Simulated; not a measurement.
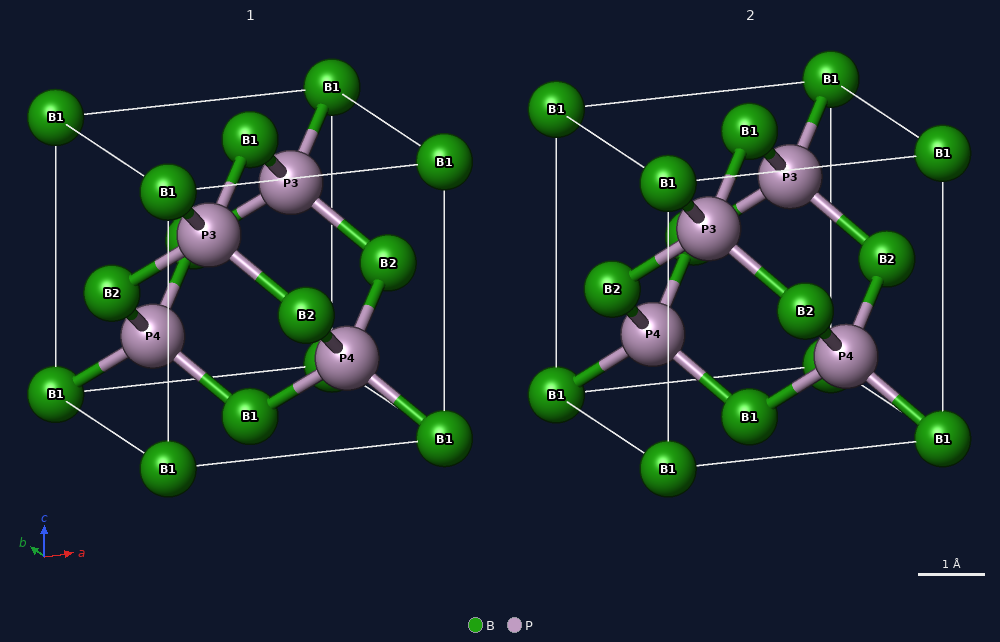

Two geometries of crystalline BP (set up in F-43m): one is the relaxed structure, the other was perturbed away from it. The picture is a ball-and-stick view of the conventional cell (2 times the calculation's cell), seen slightly off an axis. Lengths and directions refer to the drawn axes.

Level of theory: DFT PBEsol, scalar-relativistic, plane waves, PAW. Settings: plane-wave cutoff 420 eV; k-point mesh 8 × 8 × 6; occupations gaussian; smearing width 0.02 eV; no spin polarisation.

Q: Which is the distorted one, and what does the distortion cost?

A: Structure 1 is the perturbed one. Uniaxial strain along c, −3.0 %, is applied. The a and b axes and the atoms are relaxed. Cell: a = b 4.520 → 4.549 Å (+0.6 %), c 4.520 → 4.385 Å (−3.0 %). Volume −1.8 %. The atoms keep their places relative to the cell (all moves are under 0.005 Å). Near-neighbour distances before and after: B–P 1.957 → 1.946 Å. The space group (tolerance 0.01 Å) goes from F-43m (No. 216) to I-4m2 (No. 119). It costs 10.2 meV per atom. Pressure: 0.0 GPa before, 3.1 GPa after. The principal stresses (compression positive) are 9.3 GPa along c and none across it.

Wall times with 4 atoms in the input, where recorded: PBEsol single point, 2.8 s on one thread of Arm Neoverse V2; PBEsol cell relaxation, 33 s on one thread of AMD EPYC (Zen 3). This isn't a like-for-like benchmark. The hosts were shared, and the program was a development build.
